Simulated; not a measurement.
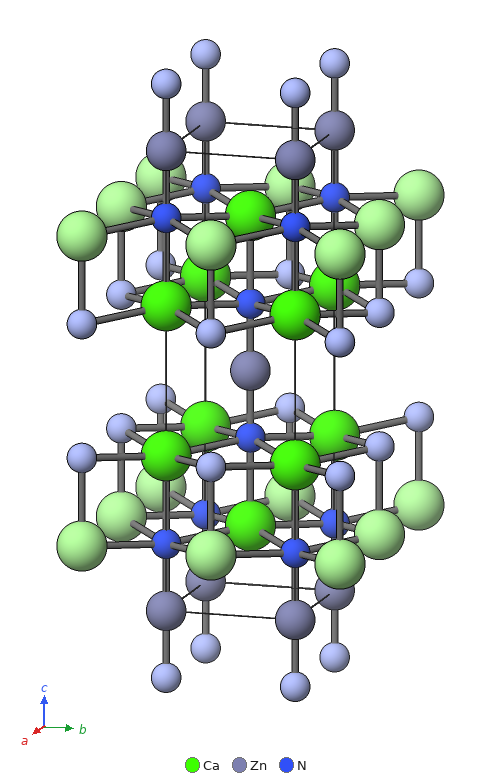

A ball-and-stick rendering, viewed slightly off an axis. Atoms at the boundary of the conventional unit cell (the box) are drawn once for each face, edge or corner they touch. Periodic images bonded to atoms of the box are shown as well, in fainter colours.

Ca₂ZnN₂, space group I4/mmm (No. 139), a = 3.571 Å, b = 3.571 Å, c = 12.505 Å, α = 90.00°, β = 90.00°, γ = 90.00°. The cell started as a structure as deposited in the Crystallography Open Database. Earlier steps of the study may have refined or changed the cell and positions. The program was used for an electronic-structure calculation on it.

This one geometry was computed with an electronic-structure code (DFT, plane waves, PAW) at six levels of theory: LDA, HSE06, dielectric-dependent PBE0 (fraction 1/eps_inf of PBE), r2SCAN, LC-wPBE and PBE0. It was relaxed beforehand with r2SCAN.

Which level gives the highest pressure at this volume, and what does that say about its equilibrium volume?

Highest: HSE06 (0.7 GPa), dielectric-dependent PBE0 (fraction 1/eps_inf of PBE) (1.1 GPa) and PBE0 (0.6 GPa), which points to the largest equilibrium volume. Lowest, with the smallest volume: LDA (-5.2 GPa). Levels within 0.5 GPa of each other can't be told apart.

How does the band gap change with the level of theory?

LDA: a gap of 0.71 eV, indirect; r2SCAN: a gap of 1.01 eV, indirect; HSE06: a gap of 1.65 eV, indirect; dielectric-dependent PBE0 (fraction 1/eps_inf of PBE): a gap of 1.76 eV, indirect; PBE0: a gap of 2.35 eV, indirect; LC-wPBE: a gap of 6.32 eV, indirect.

Collect the results in a table.

| level | cutoff (eV) | k-mesh of the run's cell | gap (eV) | pressure (GPa) |
| --- | --- | --- | --- | --- |
| LDA | 420 | 10×10×10 | 0.71 | -5.2 |
| HSE06 | 420 | 6×6×6 | 1.65 | 0.7 |
| dielectric-dependent PBE0 (fraction 1/eps_inf of PBE) | 420 | 6×6×6 | 1.76 | 1.1 |
| r2SCAN | 500 | 10×10×10 | 1.01 | 0.0 |
| LC-wPBE | 420 | 6×6×6 | 6.32 | -1.0 |
| PBE0 | 420 | 6×6×6 | 2.35 | 0.6 |

Gaps are taken on the k-mesh, the band path or extra points of each run.

Timing: 6 timed runs behind this (inputs of 5 atoms) took 8.5 s to 3 min of wall time each (median 1.7 min), on 2 threads of AMD EPYC 7R13 (Zen 3), plus one NVIDIA H100 GPU for 4 of the runs. Of these: LDA single point, 8.5 s on 2 threads; r2SCAN single point, 20 s on 2 threads; PBE0 single point, 77 s on one NVIDIA H100 GPU, with 2 threads; HSE06 single point, 2.1 min on one NVIDIA H100 GPU, with 2 threads; LC-wPBE single point, 3 min on one NVIDIA H100 GPU, with 2 threads. The times give a sense of scale, and aren't a controlled comparison. The hosts were shared with other jobs. The program was a development build.
